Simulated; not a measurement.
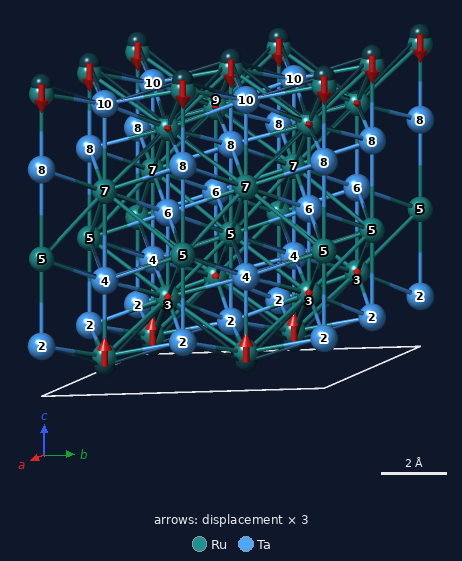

This is a relaxation of a slab of composition Ta$_{5}$Ru$_{6}$ (cut from the Pm-3m phase). The starting structure is drawn faded, the final one solid; red arrows show the displacements, magnified 3 times.

Style: ball-and-stick. Shown: the 2 × 2 repeat of the cell, outlined in the plane, without the vacuum, slightly off an axis.

Case: (1 1 1) slab, atoms relaxed. The slab is the (1 1 1) face of TaRu.

All numbers below come from DFT r2SCAN, scalar-relativistic, plane waves, PAW.

Input
```yaml
crystal:
  lattice:
    - [4.4616500926, 0.0, 0.0]
    - [-2.2308250463, 3.863902323, 0.0]
    - [0.0, 0.0, 24.1073051147]
  atoms:
    - { symbol: Ru, position: [0.6666666667, 0.3333333333, 0.3111090171] }
    - { symbol: Ta, position: [0.0, 0.0, 0.3488872137] }
    - { symbol: Ru, position: [0.3333333333, 0.6666666667, 0.3866654103] }
    - { symbol: Ta, position: [0.6666666667, 0.3333333333, 0.4244436069] }
    - { symbol: Ru, position: [0.0, 0.0, 0.4622218034] }
    - { symbol: Ta, position: [0.3333333333, 0.6666666667, 0.5] }
    - { symbol: Ru, position: [0.6666666667, 0.3333333333, 0.5377781966] }
    - { symbol: Ta, position: [0.0, 0.0, 0.5755563931] }
    - { symbol: Ru, position: [0.3333333333, 0.6666666667, 0.6133345897] }
    - { symbol: Ta, position: [0.6666666667, 0.3333333333, 0.6511127863] }
    - { symbol: Ru, position: [0.0, 0.0, 0.6888909829] }
basis:
  ecutwfc: 500
kpoints:
  mp_grid: { grid: [9, 9, 1] }
hamiltonian:
  xc: r2scan
scf:
  occupations: { method: gaussian, width: 0.1 }
output:
  forces: true
  eigenvalues: true
  write_density: true
  write_potential: true
  elf: true
  volumetric_format: npy
relax:
  adjacent_minimum: "off"
  f_tol: 0.02
  max_steps: 60
efield:
  axis: 3
  dipole_correction: true
  ramp_width: 0.04
```

Command:
```bash
dft run input.yaml --threads 2 --pin off --max-ram 5120MiB --backend cpu --events-out ev --progress --plain --runs-dir out
```

Question: Which element moves most?

Answer: Ruthenium: up to 0.30 Å, against 0.06 Å for tantalum.

Question: What happened in the run?

Answer: Over 7 geometry steps the energy falls by 1.103 eV per cell of the calculation. Largest force component: 2.9 eV/Å at the start, 0.0023 eV/Å at the end. The largest moves, 0.30 Å, are those of Ru1 and Ru11. Ru1 goes along the normal (+c). Largest moves by element: Ru 0.30 Å, Ta 0.06 Å. The lattice vectors keep their values. Near-neighbour distances that change, for instance: Ru1–Ta4 2.732 → 2.373 Å, Ru1–Ru3 3.155 → 3.030 Å, Ru1–Ta2 2.732 → 2.638 Å, Ru5–Ta8 2.732 → 2.814 Å.

The r2SCAN relaxation behind this (11 atoms in its input) took 5.4 min on 2 threads of Intel Xeon Platinum 8488C (Sapphire Rapids), with a peak memory of 2.1 GiB. The host was shared, so the time is rough. The program was a development build.
